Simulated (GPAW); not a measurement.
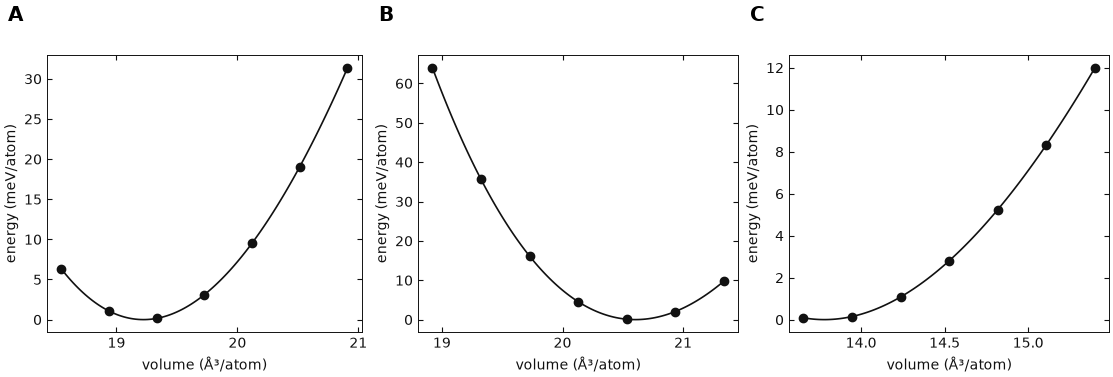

Each panel shows the energy against volume for one of these solids: MoSe₂, P6_3/mmc (No. 194); NaH, Fm-3m (No. 225); ZnS, F-43m (No. 216).

How it was computed, with GPAW 26.7.0: PAW DFT in plane waves, on a grid or in atomic orbitals, no spin polarisation; energies at scaled volumes of the given cell, shape and fractions fixed, counted from the fit's minimum, third-order Birch-Murnaghan fit. Level: PBEsol.

Which panel belongs to which solid?

A is ZnS (energy from 0.15 meV/atom to 31.36 meV/atom, V0 19.22 Å³/atom, B0 79 GPa); B is MoSe₂ (energy from 0.10 meV/atom to 63.93 meV/atom, V0 20.61 Å³/atom, B0 128 GPa); C is NaH (energy from 0.09 meV/atom to 11.99 meV/atom, V0 13.78 Å³/atom, B0 24.1 GPa).

For MoSe₂, limits of the calculation: the atomic fractions, and in a volume scan the shape, are frozen while scaling, which makes layered, chain and framework solids too stiff.

Time and hardware: 3 timed runs behind this (PBEsol equation of state; inputs of 2 to 6 atoms) took 56 s to 5.5 min of wall time each, on one thread of AMD EPYC 9R45 (Zen 5) or Arm Neoverse V2. The hosts were shared with other jobs, which can slow a run.
